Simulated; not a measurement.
# Band-structure calculation of ZrSnTe

ZrSnTe (6 atoms in the cell), computed with DFT PBEsol, scalar-relativistic, plane waves, PAW, no spin polarisation.

The structure derives from a Materials Project entry. Figures and captions count atoms from 1; the log counts them from 0 in places.

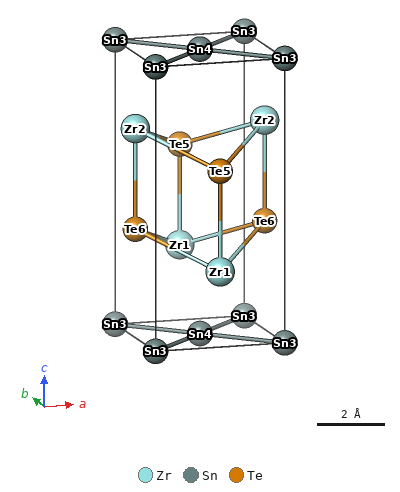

Figure 1. The input geometry (ball-and-stick view of the cell of the calculation, seen slightly off an axis; atoms are numbered from 1 in the order of the input).

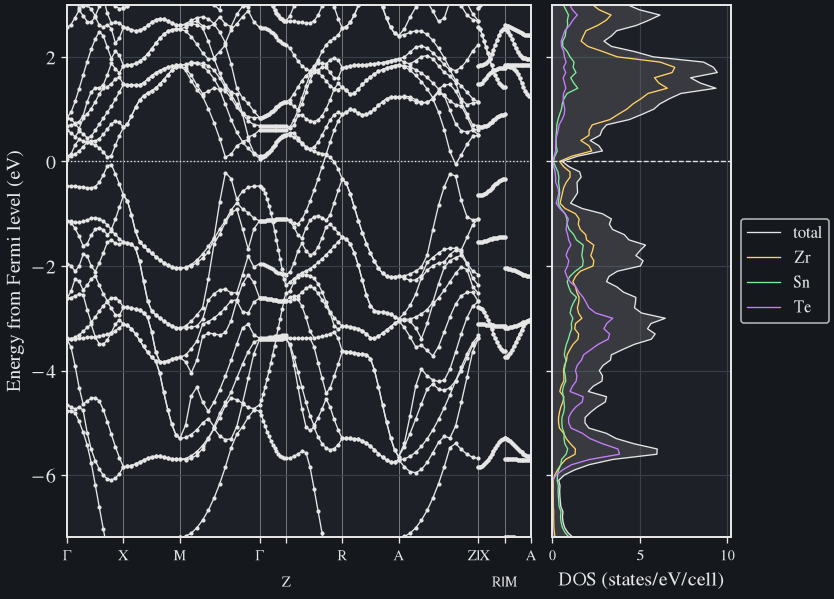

Figure 2. Band structure along Γ–X–M–Γ–Z–R–A–Z|X–R|M–A and density of states (projected on Löwdin-orthogonalised atomic shells), with energies from the Fermi level. Bands cross the Fermi level: a metal at this level of theory.

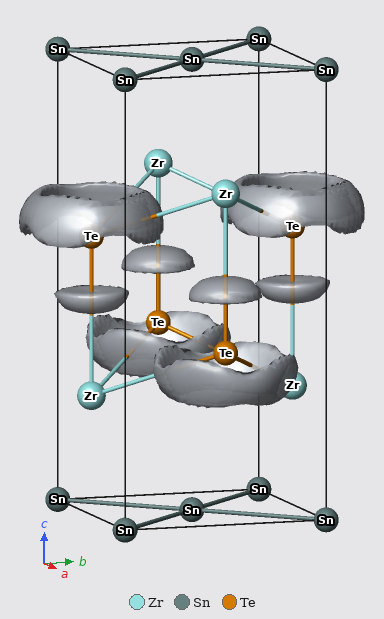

Figure 3. Isosurface of the ELF at 0.65 (grey), seen slightly off an axis. Core shells and regions of very low density are left out. Sticks mark near contacts. The outline is the cell set on symmetry axes. Values along the shortest contacts: Sn–Sn (2.86 Å): the ELF is about 0.45 at the midpoint; no localised pair between them. Zr–Te (3.03 Å): the ELF is about 0.50 at the midpoint; a polar contact without a shared pair, in a metal. The fields are those of the smooth PAW valence density.

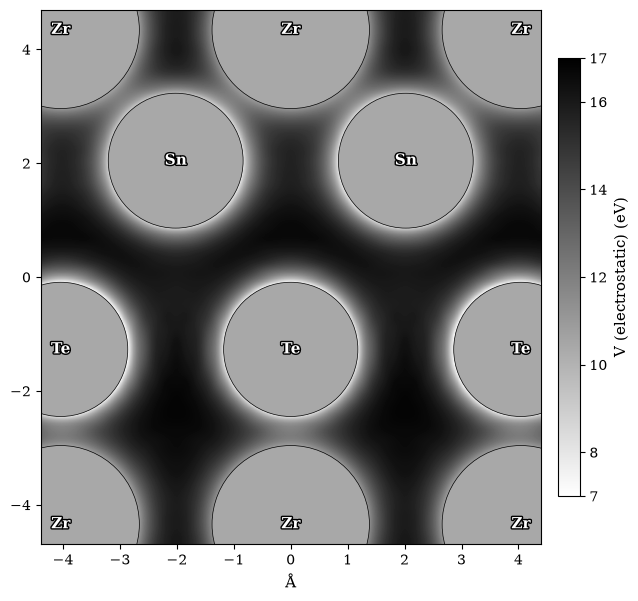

Figure 4. Electrostatic potential (local pseudopotential plus Hartree) felt by an electron on the (010) plane of the conventional cell. Grey discs, where drawn, cover atomic cores. Atoms in the plane: Zr, Sn and Te. Outside the cores the potential energy rises away from the atoms and is highest about 2.3 Å from the nearest atoms; outside the discs it spans about 10 eV, and its zero is arbitrary.

These pictures come from the run below.

## The input
```yaml
crystal:
  lattice:
    - [4.0418499076, 0.0, 0.0]
    - [0.0, 4.0418499076, 0.0]
    - [0.0, 0.0, 8.6842002293]
  atoms:
    - { symbol: Zr, position: [0.5, 0.0, 0.2645754297] }
    - { symbol: Zr, position: [0.0, 0.5, 0.7354245703] }
    - { symbol: Sn, position: [0.0, 0.0, 0.0] }
    - { symbol: Sn, position: [0.5, 0.5, 0.0] }
    - { symbol: Te, position: [0.5, 0.0, 0.6182875592] }
    - { symbol: Te, position: [0.0, 0.5, 0.3817124408] }
basis:
  ecutwfc: 420
kpoints:
  mp_grid: { grid: [10, 10, 4] }
  band_path:
    path:
      - [[0.0, 0.0, 0.0], [0.0, 0.5, 0.0], [0.5, 0.5, 0.0], [0.0, 0.0, 0.0], [0.0, 0.0, 0.5], [0.0, 0.5, 0.5], [0.5, 0.5, 0.5], [0.0, 0.0, 0.5]]
      - [[0.0, 0.5, 0.0], [0.0, 0.5, 0.5]]
      - [[0.5, 0.5, 0.0], [0.5, 0.5, 0.5]]
    npoints: 14
hamiltonian:
  xc: pbesol
scf:
  occupations: { method: gaussian, width: 0.1 }
  n_extra_bands: 15
output:
  forces: true
  stress: true
  eigenvalues: true
  populations: true
  dos: { projected: true, de: 0.02, nscf_kmesh: { grid: [15, 15, 6] } }
  bader: true
  write_density: true
  write_potential: true
  elf: true
  volumetric_format: npy
```

Launched with:
```bash
dft run input.yaml --threads 2 --pin off --max-ram 5120MiB --backend cpu --events-out ev --progress --plain --runs-dir out
```

## Output
```
scf.n_extra_bands = 15 over 42 filled bands (N_el = 84.0): the run solves 57 bands
Engine: dft, x86_64-unknown-linux-gnu
Pseudopotentials: kind: paw
Pseudopotential: Zr, paw, valence charge 12, recommended cutoff 420 eV (normal), Zr.paw
Pseudopotential: Sn, paw, valence charge 14, recommended cutoff 420 eV (normal), Sn.paw
Pseudopotential: Te, paw, valence charge 16, recommended cutoff 420 eV (normal), Te.paw
Functional definition: PBEsol
  exchange = pbesol_x
  correlation = pbesol_c
Crystal: 6 atoms, lattice volume = 141.870 Å³
Basis set: ecut = 420 eV, 2773 PW (Γ), exchange–correlation on 60×60×120 points (8 copies of the dense FFT grid, shifted against one another)
Bands: 57, of which v1, the nominal top of the filled ones, is band 42 counted from 1 (41 counted from 0)
Symmetry: 16 space group operations
Space group: P4/nmm (ITA 129), of the structure as read, at distance tolerance 5.2e-5 Å
k-points: 63 of 400
Non-local potential: Zr, projectors of the file, l = 0: 3, l = 1: 2, l = 2: 2, l = 3: 2
Non-local potential: Sn, projectors of the file, l = 0: 2, l = 1: 2, l = 2: 2, l = 3: 2
Non-local potential: Te, projectors of the file, l = 0: 2, l = 1: 2, l = 2: 2, l = 3: 2
PAW form: soft (Blöchl's): semilocal exchange-correlation on the pseudo side does not see the compensation charge
PAW frozen core: Zr, regenerated for the run's functional, and the local potential with it (the file was generated under x = pbe(κ = 0.804, μ = 0.2195149727645171), c = pbe(β = 0.06672455060314922))
PAW frozen core: Sn, regenerated for the run's functional, and the local potential with it (the file was generated under x = pbe(κ = 0.804, μ = 0.2195149727645171), c = pbe(β = 0.06672455060314922))
PAW frozen core: Te, regenerated for the run's functional, and the local potential with it (the file was generated under x = pbe(κ = 0.804, μ = 0.2195149727645171), c = pbe(β = 0.06672455060314922))
PAW one-centre angular grid: Zr, 590 points (default); XC on 64 Gauss nodes
PAW one-centre angular grid: Sn, 590 points (default); XC on 64 Gauss nodes
PAW one-centre angular grid: Te, 590 points (default); XC on 64 Gauss nodes
Initial density: superposition of atomic densities (neutral atoms: chi_scale 0, normalization atom), corrected by the library's trained network
Initial wavefunctions: pseudopotential atomic-orbital guess
Functional: x = pbesol(κ = 0.804, μ = 0.12345679012345678), c = pbesol(β = 0.046)
SCF iter   1: F=—  HF=-33964.434686 eV  |F-HF|=—  |Δ(HF+E_count)|=         —  Δρ=3.88e-3  dr2=2.34e-2  ethr=1.77e-3  ⟨swp⟩=7.4  Hψ=16313  notcnv=0  defer=37
preconditioner: auto → Kerker (q_TF=auto, 2.500 Å⁻¹)  [metal: Δε(μ)=0.067 eV  Ē_g=8.256 eV  σ=0.100 eV  W_gap=0.33  n_scr=38 (ndim 8)  ℏωp=16.5 eV  f_vac=0.000  D(μ)=1.32/eV (n_scr^D=2)]
SCF iter   2: F=—  HF=-33964.430911 eV  |F-HF|=—  |Δ(HF+E_count)|=   3.78e-3  Δρ=2.14e-3  dr2=9.68e-3  ethr=2.79e-5  ⟨swp⟩=2.7  Hψ=6481  notcnv=0  defer=49
SCF iter   3: F=—  HF=-33964.430429 eV  |F-HF|=—  |Δ(HF+E_count)|=   4.82e-4  Δρ=4.71e-4  dr2=1.34e-3  ethr=1.15e-5  ⟨swp⟩=2.9  Hψ=5584  notcnv=0  defer=49
SCF iter   4: F=—  HF=-33964.430269 eV  |F-HF|=—  |Δ(HF+E_count)|=   1.60e-4  Δρ=1.31e-4  dr2=1.39e-4  ethr=1.60e-6  ⟨swp⟩=2.0  Hψ=3399  notcnv=0  defer=49
SCF iter   5: F=—  HF=-33964.430244 eV  |F-HF|=—  |Δ(HF+E_count)|=   2.50e-5  Δρ=8.07e-5  dr2=3.94e-5  ethr=1.66e-7  ⟨swp⟩=2.6  Hψ=5029  notcnv=0  defer=49
SCF iter   6: F=—  HF=-33964.430249 eV  |F-HF|=—  |Δ(HF+E_count)|=   4.51e-6  Δρ=2.37e-5  dr2=1.41e-6  ethr=4.69e-8  ⟨swp⟩=2.0  Hψ=3695  notcnv=0  defer=49
SCF iter   7: F=—  HF=-33964.430249 eV  |F-HF|=—  |Δ(HF+E_count)|=   1.75e-7  Δρ=5.49e-6  dr2=1.27e-7  ethr=1.68e-9  ⟨swp⟩=2.0  Hψ=4152  notcnv=0  defer=49
SCF iter   8: F=-33964.430249 eV  HF=-33964.430249 eV  |F-HF|=1.11e-9  |Δ(HF+E_count)|=   1.25e-8  Δρ=1.43e-6  dr2=5.05e-9  ethr=1.19e-10  ⟨swp⟩=14.2  Hψ=24479  notcnv=0
SCF 1 converged in 8 iterations: F = -33964.430249 eV  dr2 = 5.05e-9
  greatest PAW one-centre occupation: 0.998 electrons in one spin orbital (limit 2), on the Te atom at site 5 (counted from 0), in its partial waves of l = 2
NSCF: frozen V_eff on 129 k-points
NSCF: frozen V_eff on 144 k-points
SCF converged after 8 iterations
Free energy (F): -33964.430249 eV
Harris-Foulkes:  -33964.430249 eV  (|F-HF|=1.11e-9)
Internal energy: -33964.423659 eV  (E = F + TS)
E sigma→0 (E₀):  -33964.426954 eV
Entropy (-TS):   -0.006590 eV (-1.098 meV/atom)
Fermi energy:    13.916282 eV
--- Per-component energies (eV) ---
  E_band       = -679.300578
  E_kinetic    = 1409.721828
  E_local      = -4695.694956  (includes V_loc(G=0)·N_el)
  E_nonlocal   = -511.546572
  E_hartree    = 2774.758188
  E_xc         = -1330.075669
  E_vxc        = -788.731454  (∫ρ·V_xc dr)
  E_paw        = -23105.769188  (= ΣΔE_a)
  E_vpaw       = -1642.565252  (= ΣTr[D̂ρ^β])
  E_aug_tail   = -0.000335  (compensation charges beyond the density's cutoff)
  E_ewald      = -8507.467705
  E_core_change = 1.650751  (= ΣΔE_core)
  E_smearing   = -0.006590  (= −TS)
  E_closure    = 0.000000  (closes the sum)
  Σ components = -33964.430249   (vs F -33964.430249, Δ=0.00e0)
--- Forces (eV/Å), atoms counted from 1 ---
  atom   1  Zr    -0.00000000     0.00000000     0.00349890
  atom   2  Zr     0.00000000     0.00000000    -0.00349890
  atom   3  Sn     0.00000000     0.00000000     0.00000000
  atom   4  Sn    -0.00000000     0.00000000     0.00000000
  atom   5  Te     0.00000000     0.00000000     0.00077847
  atom   6  Te    -0.00000000     0.00000000    -0.00077847
  max |Σ_I F_I| component: 4.01e-18 eV/Å
--- Stress (GPa, compression-positive) ---
        0.018613      -0.000000      -0.000000
       -0.000000       0.018613      -0.000000
       -0.000000      -0.000000       0.002714
  P = ⅓ Tr σ = 0.0133 GPa (0.133 kbar)
--- Band table (eV; the first three rows and the last of 63) ---
  k-point 0: bands = ["-35.7186", "-35.7183", "-23.4007", "-23.3891", "-23.3871", "-23.3806", "-23.3783", "-23.3783", "-23.3751", "-23.3672", "-23.3667", "-23.3667", "-13.7927", "-13.7927", "-13.7921", "-13.7921", "-13.7548", "-13.7353", "-8.0773", "-7.8388", "-7.6760", "-7.5961", "-7.5961", "-7.3885", "-7.3885", "-7.3714", "-7.3127", "-7.1499", "0.6138", "2.4025", "2.9790", "9.1429", "9.2614", "10.5122", "10.5122", "10.5355", "11.3037", "11.3037", "11.9601", "12.7794", "12.7794", "13.4449", "13.9716", "14.0161", "14.5173", "14.6020", "14.7525", "14.7525", "16.4795", "17.1405", "17.1405", "17.4973", "18.0238", "19.0016", "19.1418", "19.2566", "21.0202"]
  k-point 1: bands = ["-35.7186", "-35.7184", "-23.4007", "-23.3891", "-23.3871", "-23.3806", "-23.3783", "-23.3783", "-23.3751", "-23.3672", "-23.3667", "-23.3667", "-13.7938", "-13.7938", "-13.7911", "-13.7911", "-13.7530", "-13.7370", "-8.0773", "-7.8388", "-7.6760", "-7.5961", "-7.5961", "-7.3885", "-7.3885", "-7.3714", "-7.3127", "-7.1499", "0.6582", "2.1672", "3.1979", "8.4963", "10.2234", "10.5210", "10.5210", "10.5621", "11.2706", "11.2706", "11.8520", "12.7644", "12.7990", "12.7990", "14.1848", "14.1860", "14.5178", "14.6014", "14.8858", "14.8858", "16.3656", "16.8794", "16.8794", "17.4440", "17.9731", "18.2874", "19.2519", "20.1916", "20.5375"]
  k-point 2: bands = ["-35.7185", "-35.7184", "-23.4007", "-23.3891", "-23.3871", "-23.3806", "-23.3783", "-23.3783", "-23.3751", "-23.3672", "-23.3667", "-23.3667", "-13.7943", "-13.7943", "-13.7905", "-13.7905", "-13.7508", "-13.7392", "-8.0773", "-7.8389", "-7.6760", "-7.5961", "-7.5961", "-7.3885", "-7.3885", "-7.3714", "-7.3127", "-7.1499", "0.7089", "1.9928", "3.3507", "8.2360", "10.5305", "10.5305", "10.5913", "11.2377", "11.2377", "11.3916", "11.5460", "11.7516", "12.8178", "12.8178", "14.4150", "14.4288", "14.5182", "14.6008", "15.0503", "15.0503", "16.1520", "16.6029", "16.6029", "17.3878", "17.4683", "18.0214", "20.2824", "20.2824", "20.7129"]
  k-point 62: bands = ["-35.7139", "-35.7139", "-23.3964", "-23.3964", "-23.3807", "-23.3807", "-23.3781", "-23.3781", "-23.3688", "-23.3688", "-23.3662", "-23.3662", "-13.8431", "-13.8431", "-13.8427", "-13.8427", "-13.7321", "-13.7321", "-7.8364", "-7.8364", "-7.6248", "-7.6248", "-7.5635", "-7.5635", "-7.3687", "-7.3687", "-7.2884", "-7.2884", "2.3337", "2.3337", "6.7223", "6.7223", "8.2107", "8.2107", "8.2712", "8.2712", "10.8668", "10.8668", "10.9014", "10.9014", "11.7166", "11.7166", "15.1530", "15.1530", "15.7595", "15.7595", "15.8769", "15.8769", "16.3230", "16.3230", "17.3715", "17.3715", "18.7059", "18.7059", "20.7815", "20.7815", "21.6474"]
--- Löwdin populations: 6 sites ---
  site symbol       q [e]
     0     Zr     11.7325
     1     Zr     11.7325
     2     Sn     14.0967
     3     Sn     14.0967
     4     Te     16.0293
     5     Te     16.0293
  spilling = 0.003369 (of n_electrons = 84.000000)
--- Bader charges: 6 sites ---
  site symbol  charge [e]  shift [e]
     0     Zr      1.3445     0.0000
     1     Zr      1.3445     0.0000
     2     Sn     -0.4619     0.0000
     3     Sn     -0.4619     0.0000
     4     Te     -0.8826     0.0000
     5     Te     -0.8826     0.0000
  estimated error of the sums over rays = 4.9e-4 e
```

## File bader_charges.tsv
```
# site	symbol	x_ang	y_ang	z_ang	partial_charge_e	electrons	volume_ang3	relative_density_drop	shared_charge_e	partial_wave_shift_e
# quadrature_error_electrons = 4.9e-4
0	Zr	2.0209	0.0000	2.2976	1.34447	38.65553	16.22	-	1.34447	0.00000
1	Zr	0.0000	2.0209	6.3866	1.34446	38.65554	16.22	-	1.34446	0.00000
2	Sn	0.0000	0.0000	0.0000	-0.46190	50.46190	24.17	-	-0.46190	0.00000
3	Sn	2.0209	2.0209	0.0000	-0.46189	50.46189	24.17	-	-0.46189	0.00000
4	Te	2.0209	0.0000	5.3693	-0.88257	52.88257	30.54	-	-0.88257	0.00000
5	Te	0.0000	2.0209	3.3149	-0.88257	52.88257	30.54	-	-0.88257	0.00000
```

## Key numbers

| quantity | value |
| --- | --- |
| outcome | converged |
| space group (tolerance 0.01 Å) | P4/nmm (129) |
| electrons treated | 84 |
| free energy | −33964.4302 eV |
| Fermi energy | 13.916 eV |
| gap on the k-point mesh | none (metallic) |
| pressure | 0.01 GPa |
| largest force (length of the vector) | 0.003 eV/Å |
| hardware | 2 threads of Intel Xeon (Granite Rapids), 32 GiB of memory available, shared host |
| wall time | 42 s (CPU time 82 s) |
| peak memory | 0.99 GiB |
